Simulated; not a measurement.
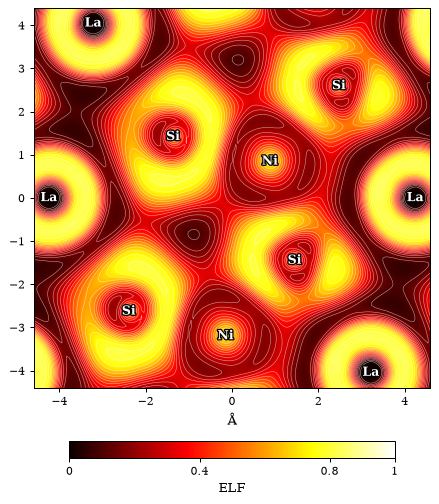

*LaSi$_{2}$Ni. Electron localisation function on the (11̄0) plane of the calculation cell.*

Space group Cmcm; a cell that goes back to a database of computed crystals (as listed there, or changed since), not necessarily the ambient phase; computed without spin polarisation.

Level of theory: DFT PBEsol, scalar-relativistic, plane waves, PAW.

In a PAW calculation such maps are meaningful between the atoms, not at the nuclei.

Describe what can be read from this map.

Answer.
- The plane passes through La, Ni and Si nuclei.
- Si–Ni (2.32 Å): the ELF peaks at about 0.80 in the valence shell of Si, 0.9 Å from its nucleus, and is about 0.50 at the midpoint.
- Si–Ni (2.36 Å): the ELF peaks at about 0.75 in the valence shell of Si, 0.9 Å from its nucleus, and is about 0.50 at the midpoint.
- La–Si (3.14 Å): the ELF peaks at about 0.60 in the valence shell of Si, 0.9 Å from its nucleus, and drops to about 0.15 between the two atoms.
- La–Si (3.21 Å): the ELF peaks at about 0.70 in the valence shell of Si, 1.0 Å from its nucleus, and drops to about 0.15 between the two atoms.
- The features right at La and Ni lie inside the PAW spheres, where the map follows smoothed inner orbitals and isn't to be read closely.

Does the calculation give a band gap?

Answer. It is metallic or semimetallic at this level of theory: no gap opens.

Cost: the PBEsol single point behind this (16 atoms in its input) took 8.9 s (wall time) on 8 threads of Arm Neoverse V1, with a peak memory of 1.7 GiB. The command was `dft run input.yaml --threads 8 --pin off --max-ram 14336MiB --backend cpu --events-out ev --progress --plain --runs-dir out`. The host was shared with other jobs. The program was a development build.
